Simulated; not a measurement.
InSi7O16 and related structures: several calculations on one system

### Relaxation

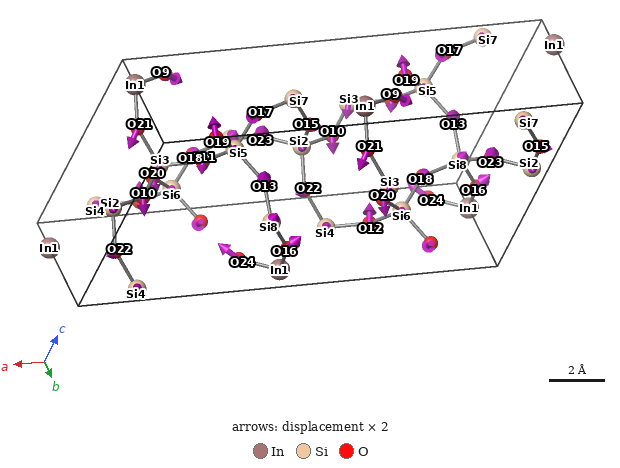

A relaxation of a defect cell of composition InSi$_{7}$O$_{16}$ (cell charge −1). The starting structure is drawn; purple arrows show the displacements, 2 times their true length.

A ball-and-stick model of the conventional cell (2 times the calculation's cell), seen from a free direction. Lengths and directions refer to the drawn axes.

Computed with DFT, PBE, plane-wave PAW, default files, scalar-relativistic. Settings: plane-wave cutoff 420 eV; k-point mesh 3 × 3 × 3; occupations fermi dirac; smearing width 0.01 eV; no spin polarisation; atoms relaxed in a fixed cell; force threshold 0.03 eV/Å; at most 40 steps.

### Atoms of which element are displaced furthest, and by how much?

Oxygen: up to 0.49 Å, against 0.29 Å for silicon.

### Describe the change and its energy.

The largest moves, 0.49 Å, are those of O atoms. By element the largest moves are O 0.49 Å, Si 0.29 Å, In 0.01 Å. The lattice vectors keep their values. Some distances before and after: In–O 1.604 → 2.027 Å, O–Si 1.604 → 1.654 Å, O–Si 1.609 → 1.636 Å, O–Si 1.604 → 1.591 Å. Bond angles that change, for instance: In–O–Si 146.6° → 123.5°, Si–O–Si 146.6° → 127.1°, Si–O–Si 146.6° → 134.2°. Over 8 geometry steps the energy falls by 14.005 eV per cell of the calculation. Largest force component: 22 eV/Å at the start, 0.0094 eV/Å at the end.

Limits of the set-up: the periodic images lie only 7.0 Å apart, so the values are limited by the cell's size; the cell is charged, on a uniform background, and energies carry no finite-size correction.

### Relaxation

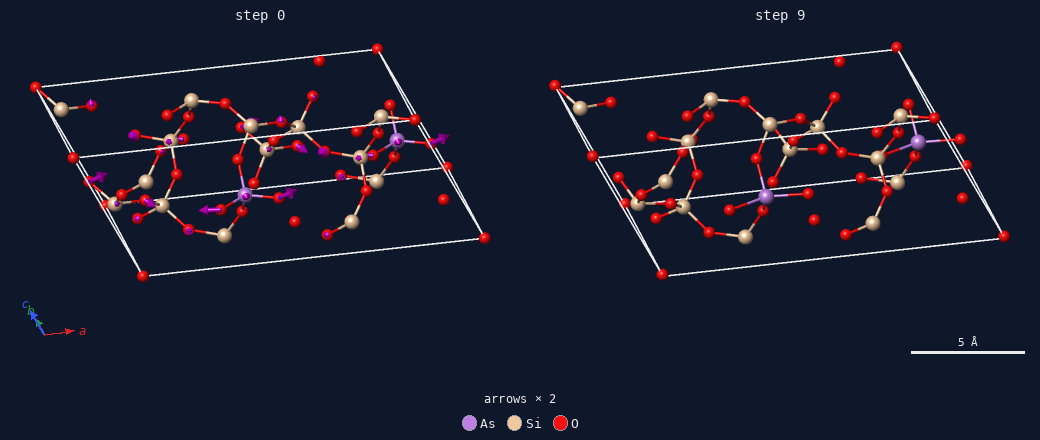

The structure of a defect cell of composition Si7AsO16 before (left) and after (right) a relaxation, at one scale. The purple arrows give the displacements, 2 times their true length.

A ball-and-stick model of the conventional cell (2 times the calculation's cell) (origin shifted), seen from a free direction. Lengths and directions refer to the drawn axes.

Computed with an electronic-structure code, DFT, PBE, plane-wave PAW, default files, scalar-relativistic.

Input
```yaml
crystal:
  lattice:
    - [0.0, 4.982, 6.963]
    - [4.982, 0.0, 6.963]
    - [4.982, 4.982, 0.0]
  atoms:
    - { symbol: As, position: [0.0, 0.0, 0.29897], spin: 1.0 }
    - { symbol: Si, position: [0.5, 0.5, 0.79897] }
    - { symbol: Si, position: [0.42397, 0.82603, 0.375] }
    - { symbol: Si, position: [0.92397, 0.32603, 0.875] }
    - { symbol: Si, position: [0.25, 0.25, 0.45103] }
    - { symbol: Si, position: [0.75, 0.75, 0.95103] }
    - { symbol: Si, position: [0.07603, 0.67397, 0.125] }
    - { symbol: Si, position: [0.57603, 0.17397, 0.625] }
    - { symbol: O, position: [0.020855, 0.157275, 0.082615] }
    - { symbol: O, position: [0.520855, 0.657275, 0.582615] }
    - { symbol: O, position: [0.385745, 0.042385, 0.354145] }
    - { symbol: O, position: [0.885745, 0.542385, 0.854145] }
    - { symbol: O, position: [0.407275, 0.270855, 0.489255] }
    - { symbol: O, position: [0.907275, 0.770855, 0.989255] }
    - { symbol: O, position: [0.292385, 0.635745, 0.967725] }
    - { symbol: O, position: [0.792385, 0.135745, 0.467725] }
    - { symbol: O, position: [0.114255, 0.457615, 0.282275] }
    - { symbol: O, position: [0.614255, 0.957615, 0.782275] }
    - { symbol: O, position: [0.092725, 0.229145, 0.667385] }
    - { symbol: O, position: [0.592725, 0.729145, 0.167385] }
    - { symbol: O, position: [0.207615, 0.864255, 0.395855] }
    - { symbol: O, position: [0.707615, 0.364255, 0.895855] }
    - { symbol: O, position: [0.479145, 0.342725, 0.760745] }
    - { symbol: O, position: [0.979145, 0.842725, 0.260745] }
magnetization:
  spin_polarized: true
kpoints:
  mp_grid: { grid: [3, 3, 3] }
scf:
  occupations: { method: fermi_dirac, width: 0.01 }
hamiltonian:
  xc: pbe
  pseudopotentials: { kind: paw }
output:
  forces: true
  stress: true
  populations: true
  efg:
    quadrupole_moments_barn: { As: 0.311, O: -0.02558 }
    contact_densities: true
  write_density: true
  write_potential: true
  elf: true
  volumetric_format: npy
relax:
  f_tol: 0.03
  max_steps: 40
```

Command:
```bash
dft run input.yaml --threads 1 --pin off --max-ram 3072MiB --backend cpu --events-out ev --progress --plain --runs-dir out
```

What changed between the two?

The largest moves, 0.51 Å, are those of O9 and O24. O24 goes roughly along [1 1 0]. Largest moves by element: O 0.51 Å, As 0.18 Å, Si 0.13 Å. The lattice vectors keep their values. Among the contacts that change: As1–O24 1.604 → 1.883 Å, As1–O16 1.609 → 1.774 Å, Si3–O21 1.604 → 1.642 Å, Si4–O9 1.609 → 1.645 Å. Bond angles that change, for instance: O9–As1–O24 112.0° → 147.3°, As1–O9–Si4 146.6° → 120.5°, O16–As1–O21 108.9° → 96.2°. The energy falls by 3.516 eV per cell of the calculation in 8 accepted moves (9 points after the start). Largest force component: 4.6 eV/Å at the start, 0.013 eV/Å at the end. The line search rejected the trial step at point 7 of the run, counted from 0. The program noted that the starting moments weren't kept. The run took 15 min on 1 thread of Arm Neoverse V2, with other jobs on the host, peak memory 1.2 GiB.

Limits of the set-up: the periodic images lie only 7.0 Å apart, so the values are limited by the cell's size.

### Defect

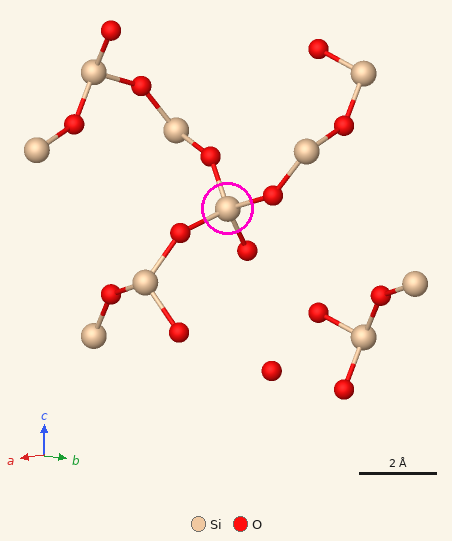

Perfect SiO2. Style: ball-and-stick. Shown: the atoms within 5.8 Å of one point, in a slice 4.2 Å thick across the line of sight, from a free direction.

Level of theory: DFT, PBE, plane-wave PAW, default files, scalar-relativistic. Settings: plane-wave cutoff 420 eV; k-point mesh 3 × 3 × 3; occupations fermi dirac; smearing width 0.01 eV; no spin polarisation. A uniform background neutralises the charged cell. The axes drawn are those of the host's conventional cell.

A silicon atom is replaced by antimony at the ringed place, in charge state −1. The supercell has 24 sites, and the atoms are relaxed at the host's cell.

> How do the neighbours respond?

In the host the Si atom has 4 O at 1.60 to 1.61 Å; the Sb atom ends with 4 O at 2.01 to 2.18 Å. Of the host's atoms, an oxygen atom moves furthest from its site, by 0.80 Å. The Sb atom itself moves about 0.36 Å from where it was put, the exact value depending on how a shift of the host is counted. Relaxing the atoms from the host's sites lowers the energy by 14.51 eV.

The relaxed defect, seen from the same direction:

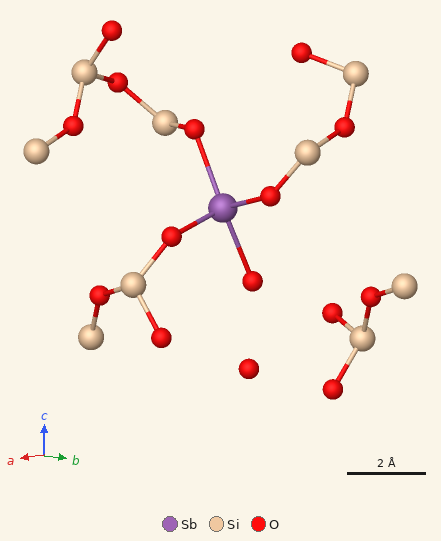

Limits of the set-up: the periodic images lie only 7.0 Å apart, so the values are limited by the cell's size; the cell is charged, on a uniform background, and energies carry no finite-size correction.

### Defect

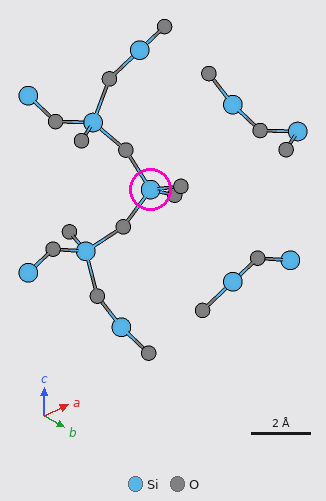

Perfect SiO2. Style: ball-and-stick. Shown: the atoms within 5.8 Å of one point, in a slice 4.2 Å thick across the line of sight, from a free direction.

The calculation used an electronic-structure code, DFT, PBE, plane-wave PAW, default files, scalar-relativistic. (plane-wave cutoff 420 eV; k-point mesh 3 × 3 × 3; occupations fermi dirac; smearing width 0.01 eV; collinear spin) The axes drawn are those of the host's conventional cell.

A silicon atom is replaced by arsenic at the ringed place, in charge state 0. The supercell has 24 sites, and the atoms are relaxed at the host's cell.

How do the neighbours respond?

In the host the Si atom has 4 O at 1.60 to 1.61 Å; the As atom ends with 4 O at 1.77 to 1.88 Å. Of the host's atoms, an oxygen atom moves furthest from its site, by 0.51 Å. The As atom itself moves about 0.19 Å from where it was put, the exact value depending on how a shift of the host is counted. The cell's net moment is 1.00 μB. Relaxing the atoms from the host's sites lowers the energy by 3.52 eV.

The relaxed defect, seen from the same direction:

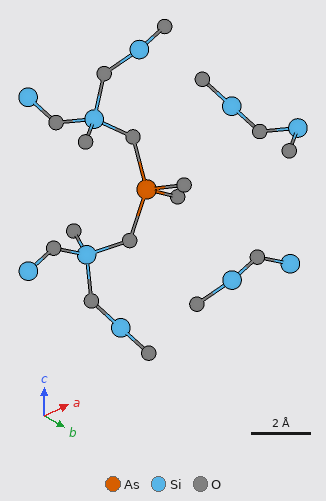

Limits of the set-up: the periodic images lie only 7.0 Å apart, so the values are limited by the cell's size.
